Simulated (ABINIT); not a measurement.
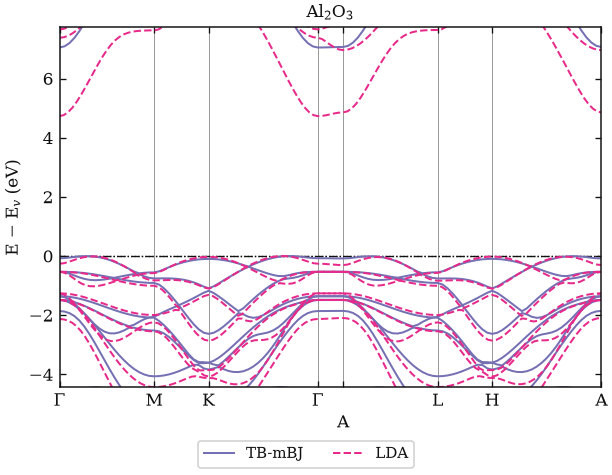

Band structures of Al2O3, space group P-6m2 (No. 187), 5 atoms in the cell (a = 2.884 Å, c = 9.337 Å (hexagonal axes)), by two methods on the same cell. Each is counted from its own valence-band top.

**What changes from one method to the other?**

TB-mBJ gives a gap of 7.05 eV along the path and LDA gives a gap of 4.73 eV along the path.

Settings. TB-mBJ: JTH PAW LDA v2.0, no spin polarisation, no spin-orbit coupling, 8×8×2 k mesh, 762 eV cutoff, Fermi-Dirac smearing of 0.05 eV (ABINIT). LDA: JTH PAW LDA v2.0, no spin polarisation, no spin-orbit coupling, 11×11×3 k mesh, 626 eV cutoff, Fermi-Dirac smearing of 0.05 eV (ABINIT 10.8.3 (patched build)).

Bands are joined in order of energy. The usual form of Al2O3 is corundum. TB-mBJ: the constant c of TB-mBJ comes from the pseudo density here, which moves gaps by up to 0.3 eV between sets of potentials. TB-mBJ: the PAW data sets were made with another functional. LDA, GGA and most meta-GGA functionals understate gaps.

Wall time of the runs with 5 atoms in the input: LDA band structure, 3.8 min on one thread of Intel Xeon Platinum 8259CL (Skylake/Cascade Lake); TB-mBJ band structure, 12 min on one thread of Arm Neoverse V2. Launch command: `abinit run.abi > log 2>&1`. This isn't a like-for-like benchmark. The hosts were shared, so the times are rough.
